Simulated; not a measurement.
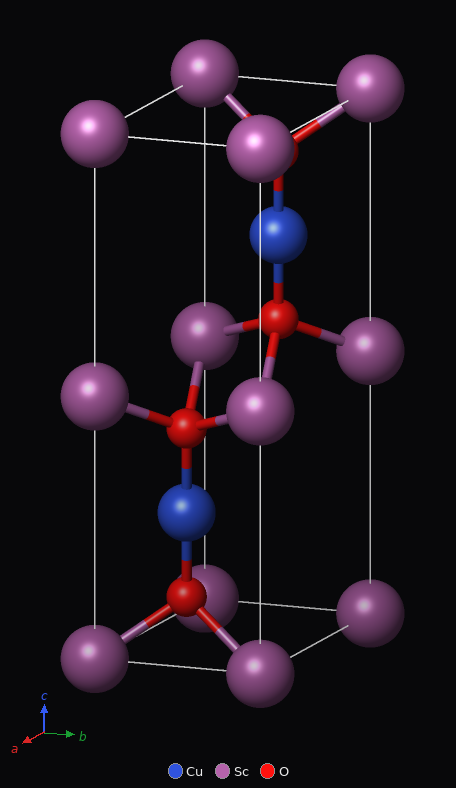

Ball-and-stick representation of a periodic structure, projected from a general direction. The parallelepiped is the conventional unit cell.

ScCuO2, space group P6_3/mmc (No. 194), a = 3.27 Å, b = 3.27 Å, c = 11.55 Å, α = 90.00°, β = 90.00°, γ = 120.00°.

Level of theory: DFT, PAW plane waves, PBE+U. Settings were a basis cut at 420 eV, k-points about 0.32 Å⁻¹ apart, Fermi-Dirac smearing of 0.033 eV, U_eff = 1.21 eV on Cu d, no spin polarisation.

**What is the electronic character?**

A semiconductor at this level, with a gap of 2.52 eV on the k-mesh (the true edges may lie between mesh points, so the gap can be somewhat smaller).

**What is the pressure at this volume?**

The computed pressure is -3.0 GPa (stretched: it would shrink).

About the cell: it is a measured structure from the Crystallography Open Database, scaled to 103.5 % of the listed volume, and it is unrelaxed. It was run through an electronic-structure code as a DFT input.

The run behind this (16 atoms in its input) took 2.6 min of wall time on one thread (processor not recorded). The program was a development build.
